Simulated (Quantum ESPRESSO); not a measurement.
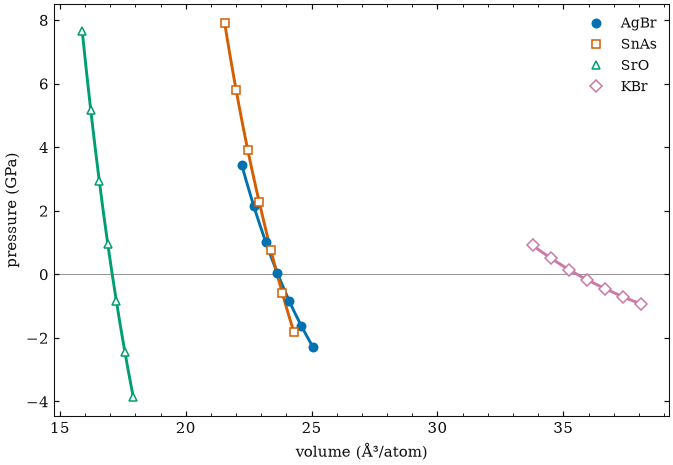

Plotted: pressure against volume, with one curve for each compound, for AgBr, KBr, SnAs and SrO (all in space group Fm-3m (No. 225)).

Calculation (Quantum ESPRESSO 7.5): plane-wave DFT, no spin polarisation; energies at scaled volumes of the given cell, shape and fractions fixed, counted from the fit's minimum, third-order Birch-Murnaghan fit. Level: PBE with D3(BJ).

- occupations: Fermi–Dirac
- smearing width: 0.05 eV
- potentials: PseudoDojo 0.4.1 SR PBE standard

Settings that differ: AgBr: density cutoff 4460 eV, wave cutoff 1120 eV, k mesh 8×8×8; SnAs: density cutoff 4570 eV, wave cutoff 1140 eV, k mesh 8×8×8; SrO: density cutoff 4570 eV, wave cutoff 1140 eV, k mesh 9×9×9; KBr: density cutoff 4030 eV, wave cutoff 1010 eV, k mesh 7×7×7.

The numbers behind the figure:

AgBr:
| volume (Å³/atom) | pressure (GPa) |
| --- | --- |
| 22.23 | 3.44 |
| 22.70 | 2.16 |
| 23.17 | 1.03 |
| 23.64 | 0.03 |
| 24.12 | −0.85 |
| 24.59 | −1.62 |
| 25.06 | −2.30 |

SnAs:
| volume (Å³/atom) | pressure (GPa) |
| --- | --- |
| 21.54 | 7.91 |
| 22.00 | 5.79 |
| 22.46 | 3.92 |
| 22.92 | 2.27 |
| 23.38 | 0.77 |
| 23.84 | −0.59 |
| 24.29 | −1.82 |

SrO:
| volume (Å³/atom) | pressure (GPa) |
| --- | --- |
| 15.89 | 7.64 |
| 16.23 | 5.16 |
| 16.56 | 2.94 |
| 16.90 | 0.95 |
| 17.24 | −0.83 |
| 17.58 | −2.43 |
| 17.92 | −3.87 |

KBr:
| volume (Å³/atom) | pressure (GPa) |
| --- | --- |
| 33.78 | 0.91 |
| 34.50 | 0.51 |
| 35.22 | 0.15 |
| 35.94 | −0.17 |
| 36.66 | −0.45 |
| 37.37 | −0.71 |
| 38.09 | −0.93 |

Timing: 4 timed runs behind this (PBE+D3(BJ) equation of state; inputs of 2 atoms) took 3.4 to 4.8 min of wall time each, on one thread of Arm Neoverse V1 or Intel Xeon Platinum 8259CL (Skylake/Cascade Lake). Launch command: `OMP_NUM_THREADS=1 pw.x -in pw.in > pw.out`. The hosts were shared with other jobs.
